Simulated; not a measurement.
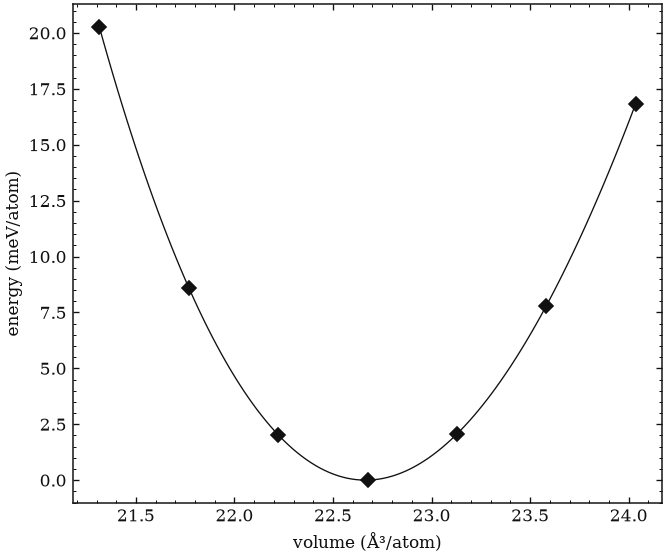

The plot gives the computed energy against volume for AlAs, space group F-43m (No. 216).

Starting cell:
```yaml
crystal:
  lattice:
    - [0.00000, 2.83040, 2.83040]
    - [2.83040, 0.00000, 2.83040]
    - [2.83040, 2.83040, 0.00000]
  atoms:
    - { symbol: As, position: [0.75000, 0.75000, 0.75000] }
    - { symbol: Al, position: [0.00000, 0.00000, 0.00000] }
```

Computed with an electronic-structure code: plane-wave DFT, no spin polarisation; energies at scaled volumes of the given cell, shape and fractions fixed, counted from the fit's minimum, third-order Birch-Murnaghan fit. Level: BLYP with D4.

k mesh 8×8×8; occupations Fermi–Dirac; smearing width 0.05 eV; potentials built-in PAW; wave cutoff 420 eV; density cutoff 1680 eV.

From this curve and the settings, what does the calculation give for the pressure at the same points?

The pressure falls from 5.08 GPa at volume 21.31 Å³/atom to −3.73 GPa at 24.04 Å³/atom, and changes sign near 22.67 Å³/atom.

```json
{"volume (Å³/atom)": "21.31", "pressure (GPa)": "5.08"}
{"volume (Å³/atom)": "21.77", "pressure (GPa)": "3.19"}
{"volume (Å³/atom)": "22.22", "pressure (GPa)": "1.49"}
{"volume (Å³/atom)": "22.67", "pressure (GPa)": "-0.03"}
{"volume (Å³/atom)": "23.13", "pressure (GPa)": "-1.40"}
{"volume (Å³/atom)": "23.58", "pressure (GPa)": "-2.63"}
{"volume (Å³/atom)": "24.04", "pressure (GPa)": "-3.73"}
```

Limits of the calculation: the functional was run on potentials made for another functional.

The BLYP+D4 equation of state behind this (2 atoms in its input) needed 24 s of wall time on 2 threads of Intel Xeon at 2.5 GHz (Skylake/Cascade Lake). The host was shared, and the program was a development build.
